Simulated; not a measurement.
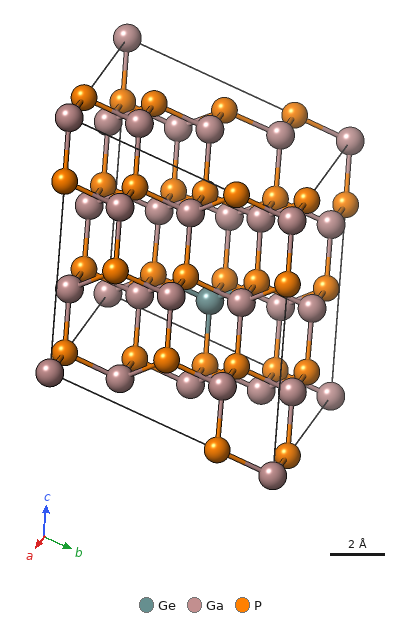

*The input geometry (ball-and-stick view of the cell of the calculation, seen slightly off an axis).*

Near neighbours in the crystal (not all of them lie inside the picture): Ge has 4 P at 2.42 Å; Ga has 4 P at 2.38 to 2.39 Å; P has 3 Ga at 2.39 Å and 1 Ge at 2.42 Å; P has 4 Ga at 2.38 Å.

## Ga₁₅GeP₁₆ (charge −1): geometry relaxation (part 1 of 2)

The run: geometry relaxation of Ga₁₅GeP₁₆ (defect cell, 32 atoms in the cell, total charge −1). Method and program: DFT PBE, scalar-relativistic, plane waves, PAW, no spin polarisation.

The structure derives from a Materials Project entry. It belongs to a series of runs on one base structure; here: Ge on a Ga site (a), charge -1, atoms relaxed at the host's cell.

**The program's output**
```
Engine: dft, aarch64-unknown-linux-gnu
Pseudopotentials: kind: paw
Pseudopotential: Ge, paw, valence charge 14, recommended cutoff 420 eV (normal), Ge.paw
Pseudopotential: Ga, paw, valence charge 13, recommended cutoff 420 eV (normal), Ga.paw
Pseudopotential: P, paw, valence charge 5, recommended cutoff 420 eV (normal), P.paw
Functional definition: PBE
  parameter kappa = 0.804
  parameter beta = 0.06672455060314922
  exchange = pbe_x(kappa = kappa, mu = beta*pi^2/3)
  correlation = pbe_c(beta = beta)
Crystal: 32 atoms, lattice volume = 667.359 Å³
Basis set: ecut = 420 eV, 13067 PW (Γ), exchange–correlation on 128×128×128 points (8 copies of the dense FFT grid, shifted against one another)
Bands: 177, of which v1, the nominal top of the filled ones, is band 145 counted from 1 (144 counted from 0)
Symmetry: 24 space group operations
Space group: I-43m (ITA 217), of the structure as read, at distance tolerance 8.7e-5 Å
k-points: 2 of 8 (time reversal used)
Non-local potential: Ge, projectors of the file, l = 0: 2, l = 1: 2, l = 2: 3, l = 3: 1
Non-local potential: Ga, projectors of the file, l = 0: 2, l = 1: 2, l = 2: 3, l = 3: 1
Non-local potential: P, projectors of the file, l = 0: 2, l = 1: 2, l = 2: 2
PAW form: soft (Blöchl's): semilocal exchange-correlation on the pseudo side does not see the compensation charge
PAW one-centre angular grid: Ge, 590 points (default); XC on 64 Gauss nodes
PAW one-centre angular grid: Ga, 590 points (default); XC on 64 Gauss nodes
PAW one-centre angular grid: P, 110 points (default); XC on 64 Gauss nodes
Initial density: superposition of atomic densities (neutral atoms scaled as one to the charged cell's electrons: chi_scale 0, normalization atom), corrected by the library's trained network
Initial wavefunctions: pseudopotential atomic-orbital guess
Functional: x = pbe(κ = 0.804, μ = 0.2195149727645171), c = pbe(β = 0.06672455060314922)
SCF iter   1: F=—  HF=-73135.378492 eV  |F-HF|=—  |Δ(HF+E_count)|=         —  Δρ=1.28e-2  dr2=1.07e0  ethr=1.77e-3  ⟨swp⟩=8.5  Hψ=1642  notcnv=0
preconditioner: auto → Resta (q_TF=auto, 2.374 Å⁻¹)  ε∞=4.3  [insulator: Δε(μ)=0.363 eV  Ē_g=13.242 eV  σ=0.010 eV  W_gap=1.00  n_scr=140 (ndim 8)  ℏωp=24.1 eV  f_vac=0.014  D(μ)=0.00/eV (n_scr^D=0)  ε∞_Penn≈4.3]
SCF iter   2: F=—  HF=-73135.010125 eV  |F-HF|=—  |Δ(HF+E_count)|=   3.68e-1  Δρ=4.15e-3  dr2=1.24e-1  ethr=3.70e-4  ⟨swp⟩=3.0  Hψ=710  notcnv=0  defer=52
SCF iter   3: F=—  HF=-73134.953481 eV  |F-HF|=—  |Δ(HF+E_count)|=   5.66e-2  Δρ=2.02e-3  dr2=3.92e-2  ethr=4.29e-5  ⟨swp⟩=2.0  Hψ=604  notcnv=0  defer=52
SCF iter   4: F=—  HF=-73134.946799 eV  |F-HF|=—  |Δ(HF+E_count)|=   6.68e-3  Δρ=8.29e-4  dr2=3.87e-3  ethr=1.35e-5  ⟨swp⟩=3.5  Hψ=618  notcnv=0  defer=52
SCF iter   5: F=—  HF=-73134.949623 eV  |F-HF|=—  |Δ(HF+E_count)|=   2.82e-3  Δρ=2.54e-4  dr2=8.24e-4  ethr=1.33e-6  ⟨swp⟩=2.0  Hψ=629  notcnv=0  defer=52
SCF iter   6: F=—  HF=-73134.949727 eV  |F-HF|=—  |Δ(HF+E_count)|=   1.04e-4  Δρ=7.40e-5  dr2=3.34e-5  ethr=2.84e-7  ⟨swp⟩=2.0  Hψ=592  notcnv=0  defer=52
SCF iter   7: F=-73134.949783 eV  HF=-73134.949795 eV  |F-HF|=1.22e-5  |Δ(HF+E_count)|=   6.80e-5  Δρ=3.45e-5  dr2=1.37e-5  ethr=5.39e-9  ⟨swp⟩=21.5  Hψ=3957  notcnv=0
SCF 1 converged in 7 iterations: F = -73134.949783 eV  dr2 = 1.37e-5
  greatest PAW one-centre occupation: 0.998 electrons in one spin orbital (limit 2), on the Ge atom at site 0 (counted from 0), in its partial waves of l = 2
relax step   1: F+E_penalty+E_count = -73134.94978288 eV  Δ(F+E_penalty+E_count) = +0.000e0 eV  max|allowed force component| = 1.323e-1 eV/Å  Δτ_max = 0.0000 Å  (7 SCF iters, dr2 threshold 1.56e-5 eV, accepted)
Initial density: handed on by an earlier stage of this run
Initial wavefunctions: those handed on with the density
iter 1 solved again at ethr=1.21e-6 eV; its pass at ethr=3.10e-3 eV (dr2=3.50e-3 eV) is discarded
SCF iter   1: F=—  HF=-73134.963836 eV  |F-HF|=—  |Δ(HF+E_count)|=         —  Δρ=6.59e-4  dr2=3.73e-3  ethr=1.21e-6  ⟨swp⟩=3.0  Hψ=1018  notcnv=0  defer=52
preconditioner: auto → Resta (q_TF=auto, 2.374 Å⁻¹)  ε∞=4.1  [insulator: Δε(μ)=0.388 eV  Ē_g=13.606 eV  σ=0.010 eV  W_gap=1.00  n_scr=140 (ndim 8)  ℏωp=24.1 eV  f_vac=0.005  D(μ)=0.00/eV (n_scr^D=0)  ε∞_Penn≈4.1]
SCF iter   2: F=—  HF=-73134.963235 eV  |F-HF|=—  |Δ(HF+E_count)|=   6.01e-4  Δρ=3.23e-4  dr2=5.62e-4  ethr=1.21e-6  ⟨swp⟩=2.0  Hψ=411  notcnv=0  defer=52
SCF iter   3: F=—  HF=-73134.963421 eV  |F-HF|=—  |Δ(HF+E_count)|=   1.86e-4  Δρ=1.02e-4  dr2=7.64e-5  ethr=1.94e-7  ⟨swp⟩=2.0  Hψ=592  notcnv=0  defer=52
SCF iter   4: F=—  HF=-73134.963418 eV  |F-HF|=—  |Δ(HF+E_count)|=   3.38e-6  Δρ=2.88e-5  dr2=5.45e-6  ethr=2.64e-8  ⟨swp⟩=3.0  Hψ=594  notcnv=0  defer=52
SCF iter   5: F=-73134.963418 eV  HF=-73134.963418 eV  |F-HF|=7.49e-8  |Δ(HF+E_count)|=   2.21e-7  Δρ=1.06e-5  dr2=7.34e-7  ethr=3.77e-10  ⟨swp⟩=19.0  Hψ=3643  notcnv=0
SCF 2 converged in 5 iterations: F = -73134.963418 eV  dr2 = 7.34e-7
relax step   2: F+E_penalty+E_count = -73134.96341785 eV  Δ(F+E_penalty+E_count) = -1.363e-2 eV  max|allowed force component| = 8.331e-2 eV/Å  Δτ_max = 0.0160 Å  (5 SCF iters, dr2 threshold 1.09e-6 eV, accepted)
SCF iter   1: F=—  HF=-73134.978027 eV  |F-HF|=—  |Δ(HF+E_count)|=         —  Δρ=1.66e-3  dr2=2.66e-2  ethr=7.56e-5  ⟨swp⟩=4.0  Hψ=592  notcnv=0  defer=52
preconditioner: auto → Resta (q_TF=auto, 2.374 Å⁻¹)  ε∞=4.1  [insulator: Δε(μ)=0.381 eV  Ē_g=13.608 eV  σ=0.010 eV  W_gap=1.00  n_scr=140 (ndim 8)  ℏωp=24.1 eV  f_vac=0.004  D(μ)=0.00/eV (n_scr^D=0)  ε∞_Penn≈4.1]
SCF iter   2: F=—  HF=-73134.973686 eV  |F-HF|=—  |Δ(HF+E_count)|=   4.34e-3  Δρ=7.92e-4  dr2=3.28e-3  ethr=9.19e-6  ⟨swp⟩=3.0  Hψ=713  notcnv=0  defer=52
SCF iter   3: F=—  HF=-73134.973348 eV  |F-HF|=—  |Δ(HF+E_count)|=   3.37e-4  Δρ=3.03e-4  dr2=6.38e-4  ethr=1.13e-6  ⟨swp⟩=2.0  Hψ=592  notcnv=0  defer=52
SCF iter   4: F=—  HF=-73134.973331 eV  |F-HF|=—  |Δ(HF+E_count)|=   1.71e-5  Δρ=7.11e-5  dr2=3.51e-5  ethr=2.20e-7  ⟨swp⟩=3.0  Hψ=594  notcnv=0  defer=52
SCF iter   5: F=—  HF=-73134.973581 eV  |F-HF|=—  |Δ(HF+E_count)|=   2.50e-4  Δρ=2.76e-5  dr2=4.91e-6  ethr=1.21e-8  ⟨swp⟩=2.0  Hψ=592  notcnv=0  defer=52
SCF iter   6: F=—  HF=-73134.973584 eV  |F-HF|=—  |Δ(HF+E_count)|=   2.42e-6  Δρ=1.05e-5  dr2=8.18e-7  ethr=1.69e-9  ⟨swp⟩=2.0  Hψ=592  notcnv=0  defer=52
SCF iter   7: F=—  HF=-73134.973584 eV  |F-HF|=—  |Δ(HF+E_count)|=   5.34e-7  Δρ=4.78e-6  dr2=1.51e-7  ethr=2.82e-10  ⟨swp⟩=2.5  Hψ=593  notcnv=0  defer=52
SCF iter   8: F=-73134.973584 eV  HF=-73134.973584 eV  |F-HF|=1.00e-8  |Δ(HF+E_count)|=   1.17e-7  Δρ=1.11e-6  dr2=9.67e-9  ethr=3.45e-11  ⟨swp⟩=19.5  Hψ=3069  notcnv=0
SCF 3 converged in 8 iterations: F = -73134.973584 eV  dr2 = 9.67e-9
relax step   3: F+E_penalty+E_count = -73134.97358425 eV  Δ(F+E_penalty+E_count) = -1.017e-2 eV  max|allowed force component| = 1.698e-2 eV/Å  Δτ_max = 0.0361 Å  (8 SCF iters, accepted)
```

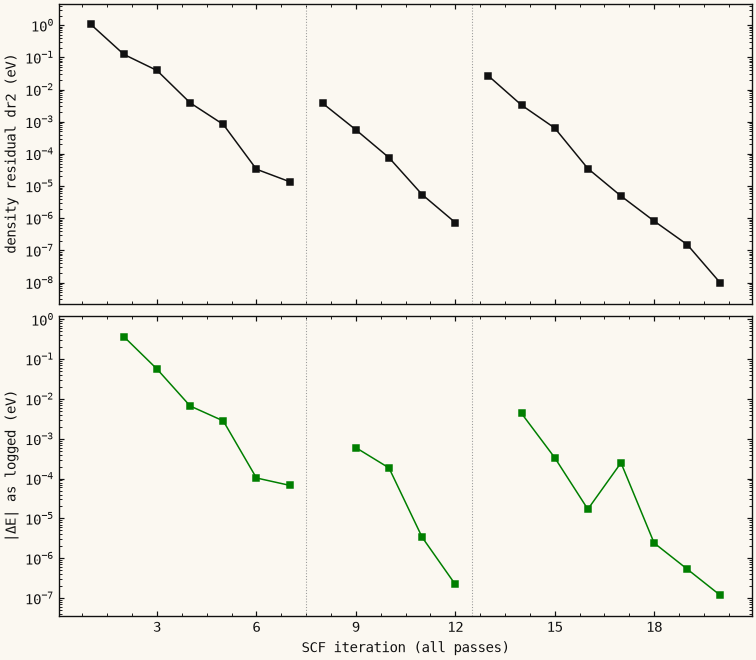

*Convergence of the self-consistent field: density residual dr2 and size of the energy change against the SCF iteration. The dotted lines part the SCF passes of the relaxation: geometry steps, rejected trials and re-solves on a re-selected basis.*

The passes take 7, 5 and 8 iterations.

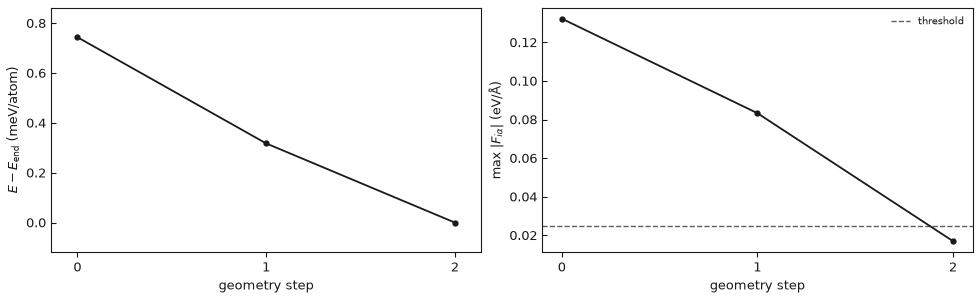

*Progress of the relaxation, step by step (the first geometry is step 0 here and step 1 in the log).*

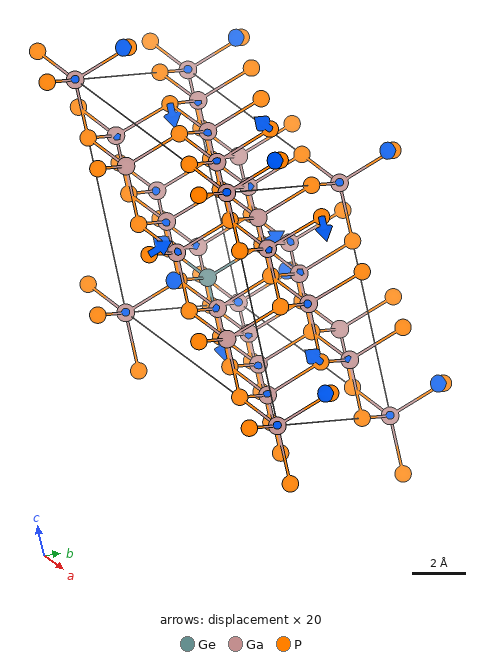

*The starting structure with the displacements as blue arrows, magnified 20 times (ball-and-stick view of the cell of the calculation, with bonded neighbours outside it, seen at an oblique angle).*

Over 2 geometry steps the energy falls by 0.7 meV per atom. Largest force component: 0.13 eV/Å at the start, 0.017 eV/Å at the end. The largest moves, 0.052 Å, are those of P17, P21, P22 and P30. By element the largest moves are P 0.052 Å, Ga 0.012 Å. Ge stays in place. The cell doesn't change. Distances before and after: Ge1–P17 2.421 → 2.473 Å, Ga10–P17 2.387 → 2.368 Å, Ga13–P18 2.381 → 2.375 Å, Ga10–P18 2.379 → 2.384 Å. (Atoms are counted from 1 in the order of the input.)

```
SCF converged after 8 iterations
Free energy (F): -73134.973584 eV
Harris-Foulkes:  -73134.973584 eV  (|F-HF|=1.00e-8)
Internal energy: -73134.973584 eV  (E = F + TS)
E sigma→0 (E₀):  -73134.973584 eV
Fermi energy:    8.387186 eV
--- Per-component energies (eV) ---
  E_band       = -1099.751812
  E_kinetic    = 2975.341244
  E_local      = -35936.766634  (includes V_loc(G=0)·N_el)
  E_nonlocal   = 7333.346839
  E_hartree    = 16521.881111
  E_xc         = -2102.177990
  E_vxc        = -1914.927930  (∫ρ·V_xc dr)
  E_paw        = -40962.130216  (= ΣΔE_a)
  E_vpaw       = -6600.505355  (= ΣTr[D̂ρ^β])
  E_aug_tail   = -0.000936  (compensation charges beyond the density's cutoff)
  E_ewald      = -20964.467004
  E_smearing   = -0.000000  (= −TS)
  E_closure    = 0.000000  (closes the sum)
  E_deformation_potential = -13.097960  (in the stress; not in F)
  Σ components = -73134.973584   (vs F -73134.973584, Δ=0.00e0)
--- Forces (eV/Å), atoms counted from 1 ---
  atom   1  Ge     0.00000000    -0.00000000    -0.00000000
  atom   2  Ga    -0.00413636    -0.00413636     0.00974464
  atom   3  Ga    -0.00000000    -0.00000000     0.00000000
  atom   4  Ga    -0.00000000    -0.00000000     0.00000000
  atom   5  Ga     0.00413636    -0.00974464    -0.00413636
  atom   6  Ga     0.00974464    -0.00413636    -0.00413636
  atom   7  Ga     0.00413636     0.00974464     0.00413636
  atom   8  Ga    -0.00974464    -0.00413636     0.00413636
  atom   9  Ga     0.00413636     0.00413636     0.00974464
  atom  10  Ga    -0.00413636    -0.00974464     0.00413636
  atom  11  Ga    -0.00974464     0.00413636    -0.00413636
  atom  12  Ga    -0.00413636     0.00413636    -0.00974464
  atom  13  Ga    -0.00000000     0.00000000    -0.00000000
  atom  14  Ga     0.00413636    -0.00413636    -0.00974464
  atom  15  Ga    -0.00413636     0.00974464    -0.00413636
  atom  16  Ga     0.00974464     0.00413636     0.00413636
  atom  17  P     -0.00248758     0.00248758     0.00248758
  atom  18  P     -0.00090461     0.01697611    -0.01697611
  atom  19  P      0.01697611    -0.01697611    -0.00090461
  atom  20  P      0.01697611    -0.00090461    -0.01697611
  atom  21  P      0.00248758     0.00248758    -0.00248758
  atom  22  P     -0.00248758    -0.00248758    -0.00248758
  atom  23  P     -0.01697611    -0.01697611     0.00090461
  atom  24  P      0.01697611     0.01697611     0.00090461
  atom  25  P     -0.01697611     0.00090461    -0.01697611
  atom  26  P     -0.01697611    -0.00090461     0.01697611
  atom  27  P      0.01697611     0.00090461     0.01697611
  atom  28  P     -0.01697611     0.01697611    -0.00090461
  atom  29  P      0.00090461    -0.01697611    -0.01697611
  atom  30  P      0.00248758    -0.00248758     0.00248758
  atom  31  P     -0.00090461    -0.01697611     0.01697611
  atom  32  P      0.00090461     0.01697611     0.01697611
  max |Σ_I F_I| component: 2.78e-17 eV/Å
--- Charged-cell corrections in eV (Makov–Payne, q = -1.000 e, ε = 12.854) ---
  F (periodic)     = -73134.973584  (uncorrected; the corrections below are reported, never added to it)
  E_corr1          = +0.185146  (monopole, q²α_M/2εL)
  F Makov-Payne    = -73134.788438  (F + E_corr1; no measured alignment; for a localised charge, not one spread in a band: unchecked)
  no potential alignment in this run, which stands beside a crystal: run the host's input off dft write-host-input, and read the two finished runs by dft place-levels (neither reads a slab, a wire or a sheet, whose cell leaves a vacuum)
--- Band table (eV) ---
  k-point 0: bands = ["-17.2445", "-17.2445", "-17.2445", "-17.2279", "-17.2279", "-7.8365", "-7.8289", "-7.8289", "-7.8289", "-7.8261", "-7.8261", "-7.8259", "-7.8259", "-7.8259", "-7.8155", "-7.8155", "-7.8155", "-7.7839", "-7.7758", "-7.7758", "-7.7758", "-7.7315", "-7.7315", "-7.7315", "-7.7301", "-7.7301", "-7.7288", "-7.7288", "-7.7288", "-7.7139", "-7.7139", "-7.7120", "-7.7120", "-7.7120", "-7.7103", "-7.7103", "-7.7103", "-7.7063", "-7.7063", "-7.7063",
      "-7.7050", "-7.6940", "-7.6903", "-7.6903", "-7.6903", "-7.6883", "-7.6883", "-7.6863", "-7.6863", "-7.6863", "-7.6683", "-7.6683", "-7.6683", "-7.6675", "-7.6675", "-7.6675", "-7.6667", "-7.6667", "-7.6667", "-7.6658", "-7.6658", "-7.6649", "-7.6501", "-7.6501", "-7.6501", "-7.6490", "-7.6490", "-7.6490", "-7.6481", "-7.6481", "-7.6481", "-7.6481", "-7.6471", "-7.6471", "-7.6214", "-7.6214", "-7.6214", "-7.6153", "-7.6153", "-7.6153",
      "-4.9345", "-4.8368", "-4.8368", "-4.8368", "-3.4343", "-3.3421", "-3.3421", "-3.3421", "-3.2773", "-3.2773", "-3.2741", "-3.2741", "-3.2741", "-3.2730", "-3.2730", "-3.2730", "-0.3517", "0.6748", "0.6748", "0.6748", "0.6764", "0.6764", "0.6917", "0.6917", "0.6917", "0.7117", "0.7117", "0.7117", "2.7470", "2.8797", "2.8797", "2.8797", "3.4788", "3.4788", "3.4788", "3.5163", "3.5589", "3.5589", "3.5589", "3.5942",
      "3.5942", "3.5942", "3.5945", "3.5945", "4.6528", "4.6528", "4.6528", "4.7315", "4.7315", "4.7315", "4.7386", "4.7386", "4.7402", "4.7839", "4.7839", "4.7839", "6.0155", "6.0155", "6.0155", "6.0657", "6.0657", "6.0764", "6.0764", "6.0764", "8.0265", "8.7312", "8.7312", "8.7312", "8.9614", "9.0479", "9.0479", "9.0479", "9.1360", "9.1360", "9.1360", "9.1577", "9.1577", "9.1577", "9.2346", "9.2346",
      "11.1035", "11.1035", "11.1035", "11.1379", "11.4234", "11.4234", "11.4234", "11.4425", "11.4425", "11.5069", "11.5069", "11.5069", "11.5145", "11.5145", "11.5675", "11.5675", "11.5675"]
```

A run of the PBE relaxation behind this (32 atoms in its input) took 46 s of wall time on 4 threads of Arm Neoverse V1, with a peak memory of 1.4 GiB. Command: `dft run input.yaml --threads 4 --pin off --max-ram 6144MiB --backend cpu --events-out ev --progress --plain --runs-dir out`. The machine was shared with other jobs. The program was a development build.
